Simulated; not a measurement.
A structure file:

```
Cd S
1.0
     4.27998    0.00000    0.00000
     0.00000    4.27998    0.00000
     0.00000    0.00000    6.28560
Cd S
2 2
Direct
  0.00000 0.00000 0.00000
  0.50000 0.50000 0.50000
  0.00000 0.50000 0.25000
  0.50000 0.00000 0.75000
```

**Give a crystallographic description of this input.**

The formula is CdS. Its lattice is body-centred tetragonal, its space group I-4m2 (No. 119). The cell has 4 atoms, namely 2 Cd, 2 S. The Cd atoms are each bonded to four S in a tetrahedral arrangement at 2.65 Å. About every S there are four Cd in a tetrahedral arrangement at 2.65 Å. The bonds build a three-dimensional framework.

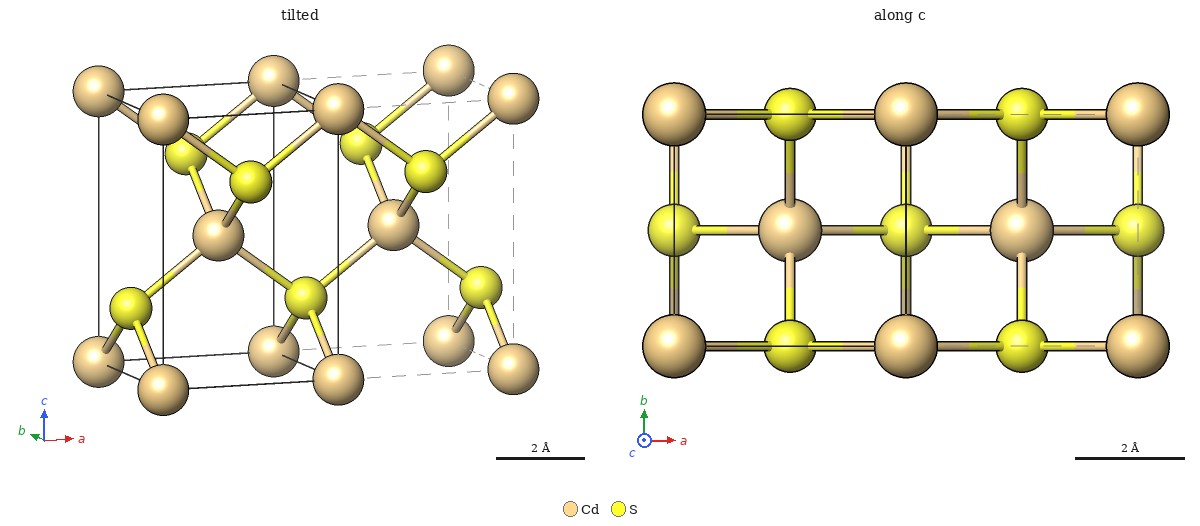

Figure: ball-and-stick view slightly off an axis and along the c axis. One conventional unit cell is drawn solid; the view covers 2×1×1 cells. Colours: cadmium orange, sulfur yellow.

The structure was taken from a structure as deposited in the Crystallography Open Database. The cell was then strained or its atoms displaced on purpose. It was run through an electronic-structure code as a DFT input.

At this level of theory the run's own cell isn't at rest (stretched, at -4 GPa), so its distances can differ from those at equilibrium, the more so the softer the solid.

Cost: the PBE single point behind this (2 atoms in its input) took 6.2 s on one thread of Arm Neoverse V1, with a peak memory of 0.35 GiB. Command: `dft run input.yaml --threads 1 --pin off --max-ram 2560MiB --backend cpu --events-out ev --progress --plain --runs-dir out`. The host was shared, so the time is rough. The program was a development build.
